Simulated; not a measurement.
```
CELL_PARAMETERS angstrom
-3.13981 0.00000 -3.13981
0.00000 -3.13981 -3.13981
-3.13981 -3.13981 0.00000
ATOMIC_POSITIONS crystal
Ta 0.26779 0.23221 0.23221
Ta 0.76779 0.73221 0.73221
Ru 0.96815 0.03185 0.03185
Ru 0.46815 0.53185 0.53185
```

Space group P4mm; not relaxed (largest force 1.9 eV/Å); computed pressure about 8 GPa in this cell; computed without spin polarisation.

Computed with DFT PBEsol, scalar-relativistic, plane waves, PAW.

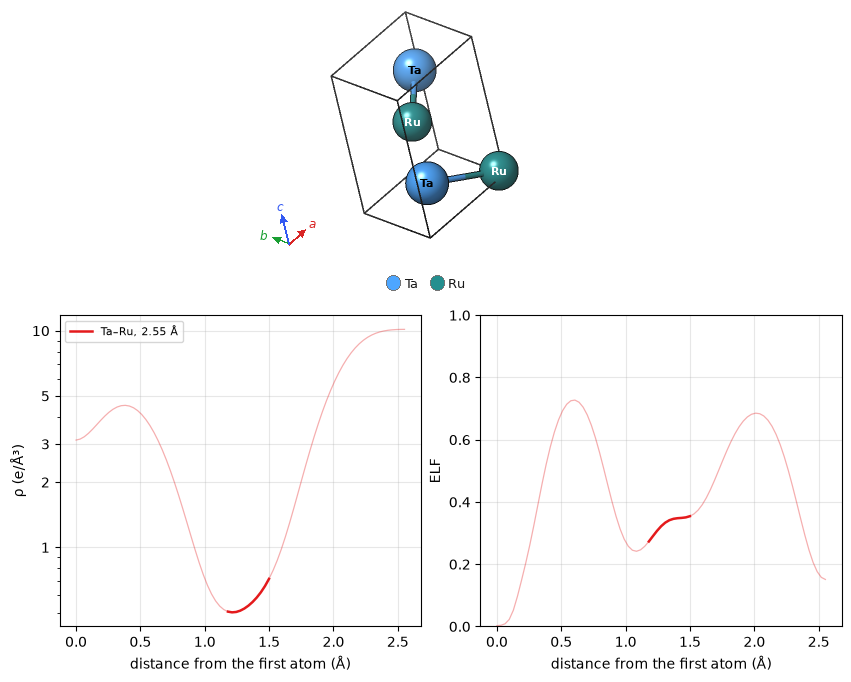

TaRu. Valence charge density (pseudo) and electron localisation function along straight lines between neighbouring atoms. Thin, pale parts lie inside the atomic spheres. The structure is drawn too.

In a PAW calculation such maps are meaningful between the atoms, not at the nuclei.

### What can be read from the curves?

Ta–Ru (2.55 Å): ρ is about 0.51 e/Å³ halfway; the ELF is about 0.30 at the midpoint.

The PBEsol single point behind this (4 atoms in its input) took 29 s of wall time on 2 threads of AMD EPYC 7R43 (Zen 3), with a peak memory of 0.81 GiB. The host was shared, and the program was a development build.
